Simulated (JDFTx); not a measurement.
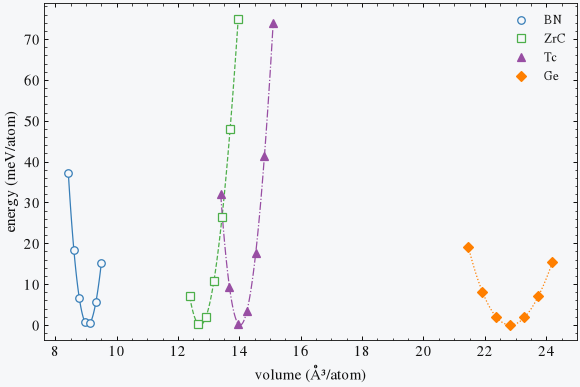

Plotted: energy against volume, with one curve for each compound, for BN, Ge, Tc and ZrC (all in space group P6_3/mmc (No. 194)).

Method: plane-wave DFT, no spin polarisation; energies at scaled volumes of the given cell, shape and fractions fixed, counted from the fit's minimum, third-order Birch-Murnaghan fit (JDFTx 1.7.0 (patched build)). Level: PBEsol.

- occupations: Fermi–Dirac
- smearing width: 0.05 eV
- potentials: PseudoDojo SR PBEsol 0.4.1 standard

Settings that differ: BN: density cutoff 9140 eV, wave cutoff 1140 eV, k mesh 12×12×4; ZrC: density cutoff 8930 eV, wave cutoff 1120 eV, k mesh 9×9×5; Tc: density cutoff 9140 eV, wave cutoff 1140 eV, k mesh 11×11×3; Ge: density cutoff 8490 eV, wave cutoff 1060 eV, k mesh 8×8×4.

Tabulate the plotted points.

BN:
| volume (Å³/atom) | energy (meV/atom) |
| --- | --- |
| 8.4286 | 37.13 |
| 8.6079 | 18.46 |
| 8.7872 | 6.53 |
| 8.9666 | 0.75 |
| 9.1459 | 0.59 |
| 9.3252 | 5.57 |
| 9.5046 | 15.23 |

ZrC:
| volume (Å³/atom) | energy (meV/atom) |
| --- | --- |
| 12.38 | 6.97 |
| 12.65 | 0.35 |
| 12.91 | 1.92 |
| 13.17 | 10.88 |
| 13.44 | 26.47 |
| 13.70 | 48.03 |
| 13.96 | 74.97 |

Tc:
| volume (Å³/atom) | energy (meV/atom) |
| --- | --- |
| 13.39 | 32.05 |
| 13.68 | 9.36 |
| 13.96 | 0.30 |
| 14.25 | 3.46 |
| 14.53 | 17.53 |
| 14.82 | 41.37 |
| 15.10 | 73.92 |

Ge:
| volume (Å³/atom) | energy (meV/atom) |
| --- | --- |
| 21.46 | 19.06 |
| 21.92 | 8.08 |
| 22.38 | 1.94 |
| 22.83 | 0.03 |
| 23.29 | 1.85 |
| 23.75 | 7.10 |
| 24.20 | 15.41 |

Caveats: the atomic fractions, and in a volume scan the shape, are frozen while scaling, which makes layered, chain and framework solids too stiff.
